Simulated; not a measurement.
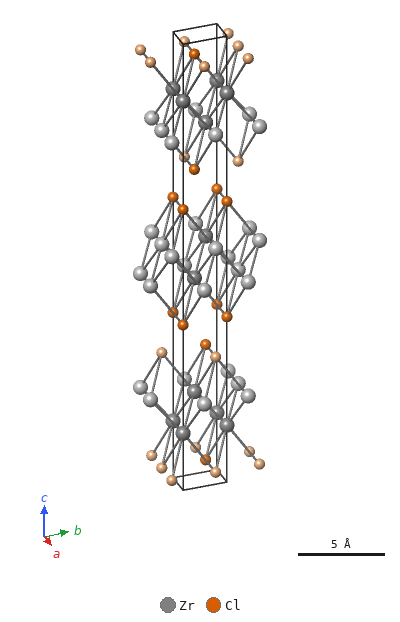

Figure 1. The input geometry (ball-and-stick view of the cell 3 times as large as that of the calculation, set on its symmetry axes, seen slightly off an axis; neighbours outside the cell are drawn fainter). An atom can appear more than once, as a periodic image.

**Run report: ZrCl, band-structure calculation**

ZrCl (R-3m, 4 atoms in the cell), computed with DFT, LDA, all-electron LAPW, scalar-relativistic, no spin polarisation.

The structure derives from an entry of the Crystallography Open Database. It belongs to a series of runs on one base structure; here: equal xx and yy strain of -2 %.

Output:
```
LAPW: plane waves up to 7.760 Å⁻¹, error target 5.0e-4 eV per atom; small_component_spin mean_spin; Cl in spheres of 1.389 Å, 15 of its electrons in bands, Dirac shells []; Zr in spheres of 1.420 Å, 28 of its electrons in bands, Dirac shells [] (how accurate: hamiltonian.pseudopotentials.lapw.basis_error, Limitations)
Engine: dft, aarch64-unknown-linux-gnu
Pseudopotentials: kind: all_electron
Pseudopotential: Zr, LAPW, valence charge 28, lapw/all_electron/scalar/gaussian/Zr, Koelling and Harmon's equation, gaussian nucleus
Pseudopotential: Cl, LAPW, valence charge 15, lapw/all_electron/scalar/gaussian/Cl, Koelling and Harmon's equation, gaussian nucleus
Functional definition: SPW92
  exchange = slater_x
  correlation = pw_c
Crystal: 4 atoms, lattice volume = 85.947 Å³
Basis set: ecut = 229.41437079495043 eV, 645 PW (Γ), FFT grids on a1−a3, a2−a3, a3, exchange–correlation at level 2
Bands: 52, of which v1, the nominal top of the filled ones, is band 43 counted from 1 (42 counted from 0)
Symmetry: 12 space group operations
Space group: R-3m (ITA 166), of the structure as read, at distance tolerance 4.4e-5 Å
k-points: 85 of 729
Non-local potential: Zr, projectors of the file, none
Non-local potential: Cl, projectors of the file, none
Initial density: superposition of atomic densities (chi_scale 0.1, normalization cell, long waves of neutral atoms (reshape's long-wave potential 6.93 eV rms, cloud 2.77 Å wide))
Initial wavefunctions: plane waves of lowest kinetic energy (no species holds an atomic orbital)
Functional: x = slater, c = lda
iter 1 solved again at ethr=4.30e-3 eV; its pass at ethr=1.00e-1 eV (dr2=3.70e0 eV) is discarded
SCF iter   1: F=—  HF=-220690.109219 eV  |F-HF|=—  |Δ(HF+E_count)|=         —  Δρ=3.13e-2  dr2=3.71e0  ethr=4.30e-3  ⟨swp⟩=2.0  Hψ=26422  notcnv=0
preconditioner: auto → LDOS  [insulator: Δε(μ)=0.119 eV  Ē_g=7.700 eV  σ=0.020 eV  W_gap=0.74  n_scr=36 (ndim 8)  ℏωp=18.8 eV  f_vac=0.010  D(μ)=0.33/eV (n_scr^D=2)  ε∞_Penn≈7.0  β→1.0]
SCF iter   2: F=—  HF=-220692.435786 eV  |F-HF|=—  |Δ(HF+E_count)|=    2.33e0  Δρ=4.13e-2  dr2=1.63e1  ethr=4.30e-3  ⟨swp⟩=3.2  Hψ=14717  notcnv=0  recentre
iter 3 solved again at ethr=2.31e-4 eV; its pass at ethr=4.30e-3 eV (dr2=1.99e-1 eV) is discarded
SCF iter   3: F=—  HF=-220689.293866 eV  |F-HF|=—  |Δ(HF+E_count)|=    3.14e0  Δρ=1.26e-2  dr2=1.99e-1  ethr=2.31e-4  ⟨swp⟩=2.0  Hψ=22832  notcnv=0
SCF iter   4: F=—  HF=-220689.468647 eV  |F-HF|=—  |Δ(HF+E_count)|=         —  Δρ=1.74e-2  dr2=2.53e0  ethr=2.31e-4  ⟨swp⟩=3.0  Hψ=14579  notcnv=0
the basis was enlarged: its passes take 841.9 KiB over the memory plan, 1 of 1 planned eigensolver slots
SCF iter   5: F=—  HF=-220689.235877 eV  |F-HF|=—  |Δ(HF+E_count)|=   2.33e-1  Δρ=2.80e-3  dr2=5.05e-2  ethr=2.31e-4  ⟨swp⟩=3.0  Hψ=12742  notcnv=0
SCF iter   6: F=—  HF=-220689.227585 eV  |F-HF|=—  |Δ(HF+E_count)|=   8.29e-3  Δρ=5.55e-4  dr2=7.23e-4  ethr=5.87e-5  ⟨swp⟩=2.0  Hψ=14025  notcnv=0
SCF iter   7: F=—  HF=-220689.227363 eV  |F-HF|=—  |Δ(HF+E_count)|=   2.23e-4  Δρ=2.23e-4  dr2=3.71e-4  ethr=8.40e-7  ⟨swp⟩=3.0  Hψ=13771  notcnv=0
SCF iter   8: F=—  HF=-220689.227324 eV  |F-HF|=—  |Δ(HF+E_count)|=   3.86e-5  Δρ=4.02e-5  dr2=1.00e-5  ethr=4.32e-7  ⟨swp⟩=2.0  Hψ=13270  notcnv=0
SCF iter   9: F=—  HF=-220689.227323 eV  |F-HF|=—  |Δ(HF+E_count)|=   9.39e-7  Δρ=6.74e-6  dr2=3.23e-7  ethr=1.16e-8  ⟨swp⟩=2.0  Hψ=13270  notcnv=0
SCF iter  10: F=-220689.227323 eV  HF=-220689.227323 eV  |F-HF|=1.00e-8  |Δ(HF+E_count)|=   4.08e-8  Δρ=1.14e-6  dr2=9.55e-9  ethr=3.76e-10  ⟨swp⟩=2.0  Hψ=13270  notcnv=0
SCF 1 converged in 10 iterations: F = -220689.227323 eV  dr2 = 9.55e-9
```

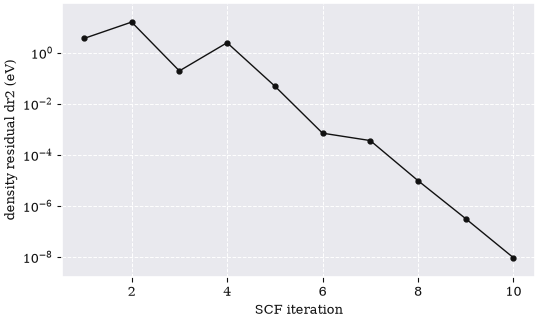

Figure 2. Convergence of the self-consistent field: density residual dr2 against the SCF iteration. The residual falls unevenly and jumps up by a factor of two or more 2 times on the way down.

```
NSCF: frozen V_eff on 41 k-points
SCF converged after 10 iterations
Free energy (F): -220689.227323 eV
Harris-Foulkes:  -220689.227323 eV  (|F-HF|=1.00e-8)
Internal energy: -220689.226887 eV  (E = F + TS)
E sigma→0 (E₀):  -220689.227105 eV
Entropy (-TS):   -0.000436 eV (-0.109 meV/atom)
Fermi energy:    11.071734 eV
--- Per-component energies (eV) ---
  E_band       = -9992.531283
  E_kinetic    = 227171.256245
  E_xc         = -7466.859858
  E_electrostatic = -440393.623275  (all electrons and nuclei)
  E_smearing   = -0.000436  (= −TS)
  E_closure    = 0.000000  (closes the sum)
  E_atoms      = -220666.392871  (free atoms, spherical and without spin; not in F)
  Σ components = -220689.227323   (vs F -220689.227323, Δ=0.00e0)
  Basis errors (estimates in eV, not in F): energy 1.1e-4 per atom: plane waves 8.4e-5 (4.5e-5 summed), levels above the bands 6.1e-122, relativity 3.6e-9, radial functions 2.9e-5, core shells 4.7e-7; eigenvalues (radial functions only) 7.3e-7; not estimated: angular momenta, meshes, grids; target (lapw.basis_error) 5.0e-4; muffin-tin radii Cl 1.389 Å, Zr 1.420 Å
--- Forces (eV/Å), atoms counted from 1 ---
  atom   1  Zr     0.00000000     0.00000000    -5.43892684
  atom   2  Zr     0.00000000    -0.00000000     5.43892684
  atom   3  Cl     0.00000000    -0.00000000     4.06547492
  atom   4  Cl     0.00000000     0.00000000    -4.06547492
  max |Σ_I F_I| component: 8.88e-16 eV/Å
--- Stress (GPa, compression-positive) ---
        0.295862       0.000000       0.000000
        0.000000       0.295862       0.000000
        0.000000      -0.000000      -9.653564
  P = ⅓ Tr σ = -3.0206 GPa (-30.206 kbar)
--- Band table (eV; the first three rows and the last of 85) ---
  k-point 0: bands = ["-300.3059", "-300.3059", "-300.2740", "-300.2740", "-300.2740", "-300.2740", "-233.9457", "-233.9457", "-173.9083", "-173.9083", "-173.8022", "-173.8022", "-173.8022", "-173.8022", "-158.1095", "-158.1095", "-158.1095", "-158.1095", "-158.1044", "-158.1044", "-158.0798", "-158.0798", "-158.0798", "-158.0798", "-37.9989", "-37.7241", "-16.5138", "-15.8046", "-15.8046", "-15.5144", "-15.5075", "-15.5075", "-5.0175", "-3.2805", "5.2235", "7.5753", "7.9517", "9.2655", "9.2655", "9.3323", "10.1673", "10.1673", "11.2482", "11.2482", "11.3711", "11.3711", "13.3060", "14.0210", "14.0210", "15.6116", "15.6116", "16.0206"]
  k-point 1: bands = ["-300.3059", "-300.3059", "-300.2740", "-300.2740", "-300.2740", "-300.2740", "-233.9457", "-233.9457", "-173.9083", "-173.9083", "-173.8022", "-173.8022", "-173.8022", "-173.8022", "-158.1095", "-158.1095", "-158.1095", "-158.1095", "-158.1044", "-158.1044", "-158.0798", "-158.0798", "-158.0798", "-158.0798", "-37.9851", "-37.7248", "-16.4997", "-15.9132", "-15.8304", "-15.5542", "-15.5099", "-15.4782", "-4.9095", "-3.2386", "5.4278", "7.5991", "8.0817", "8.6583", "9.1219", "9.5401", "9.7046", "10.1321", "10.9132", "11.3446", "11.5684", "11.6406", "13.1739", "13.7084", "14.0339", "15.3075", "15.6749", "15.9678"]
  k-point 2: bands = ["-300.3059", "-300.3059", "-300.2740", "-300.2740", "-300.2740", "-300.2740", "-233.9457", "-233.9457", "-173.9083", "-173.9083", "-173.8022", "-173.8022", "-173.8022", "-173.8022", "-158.1095", "-158.1095", "-158.1095", "-158.1095", "-158.1044", "-158.1044", "-158.0798", "-158.0798", "-158.0798", "-158.0798", "-37.9477", "-37.7288", "-16.4734", "-16.1253", "-15.8918", "-15.6510", "-15.5192", "-15.4563", "-4.6083", "-3.1431", "5.8878", "6.9560", "8.1693", "8.5983", "8.7966", "9.0972", "9.4733", "9.9996", "10.4188", "11.5895", "11.6138", "12.3633", "12.8742", "13.2033", "14.2587", "15.3392", "15.7642", "16.1960"]
  k-point 84: bands = ["-300.3059", "-300.3059", "-300.2740", "-300.2740", "-300.2740", "-300.2740", "-233.9457", "-233.9457", "-173.9083", "-173.9083", "-173.8022", "-173.8022", "-173.8022", "-173.8022", "-158.1095", "-158.1095", "-158.1095", "-158.1095", "-158.1044", "-158.1044", "-158.0798", "-158.0798", "-158.0798", "-158.0798", "-37.9851", "-37.7248", "-16.4996", "-15.9132", "-15.8304", "-15.5542", "-15.5099", "-15.4784", "-4.9033", "-3.2500", "5.8152", "6.6022", "8.5730", "8.6736", "9.1316", "9.6815", "9.9859", "10.0914", "10.8697", "11.2945", "11.3844", "11.6585", "13.1522", "13.6919", "14.0128", "15.3971", "15.6328", "15.7214"]
```

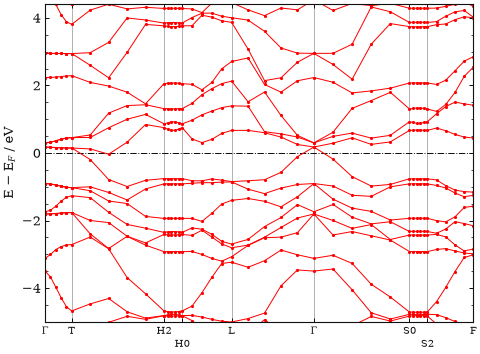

Figure 3. Band structure along Γ–T–H2–H0–L–Γ–S0–S2–F, with energies from the Fermi level. Bands cross the Fermi level: a metal at this level of theory.

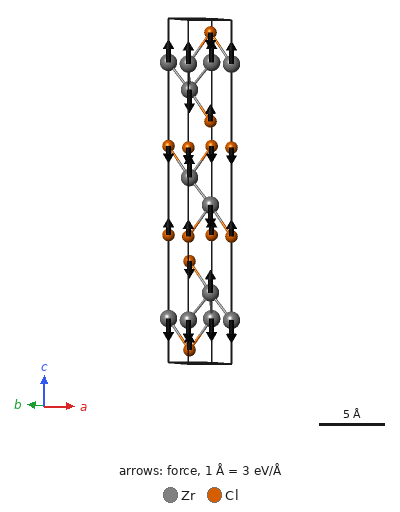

Figure 4. Forces on the atoms as black arrows (ball-and-stick view of the cell 3 times as large as that of the calculation, set on its symmetry axes, seen at an oblique angle). The largest act on Zr1, Zr2 (5.44 eV/Å); Cl3, Cl4 (4.07 eV/Å). Atoms are counted from 1 in the order of the input and aren't labelled in the picture. The geometry is not a stationary point of this energy.

This output came from the following input.

The input:
```yaml
crystal:
  lattice:
    - [1.6708985939, 0.964693753, 8.88667]
    - [-1.6708985939, 0.964693753, 8.88667]
    - [0.0, -1.929387506, 8.88667]
  atoms:
    - { symbol: Zr, position: [0.1276, 0.1276, 0.1276] }
    - { symbol: Zr, position: [0.8724, 0.8724, 0.8724] }
    - { symbol: Cl, position: [0.3708, 0.3708, 0.3708] }
    - { symbol: Cl, position: [0.6292, 0.6292, 0.6292] }
kpoints:
  mp_grid: { grid: [9, 9, 9] }
  band_path:
    path:
      - [0.0, 0.0, 0.0]
      - [0.5, 0.5, 0.5]
      - [0.825477187, 0.174522813, 0.5]
      - [0.5, -0.174522813, 0.174522813]
      - [0.5, 0.0, 0.0]
      - [0.0, 0.0, 0.0]
      - [0.3372614065, -0.3372614065, 0.0]
      - [0.6627385935, 0.0, 0.3372614065]
      - [0.5, 0.0, 0.5]
    npoints: 5
scf:
  occupations: { method: fermi_dirac, width: 0.02 }
hamiltonian:
  xc: lda
  pseudopotentials: { kind: all_electron, lapw: { basis_error: 0.0005 } }
output:
  forces: true
  stress: true
  eigenvalues: true
```

Run as:
```bash
dft run input.yaml --threads 1 --pin off --max-ram 4096MiB --backend cpu --events-out ev --progress --plain --runs-dir out
```

Results in brief:

- outcome: converged
- space group (tolerance 0.01 Å): R-3m (166)
- electrons in bands: 86
- free energy: −220689.2273 eV
- Fermi energy: 11.072 eV
- pressure: −3.02 GPa
- electronic character: metal
- largest force (length of the vector): 5.439 eV/Å
- hardware: 1 thread of Arm Neoverse V1, 112 GiB of memory available, shared host
- wall time: 1.9 min
- peak memory: 0.72 GiB
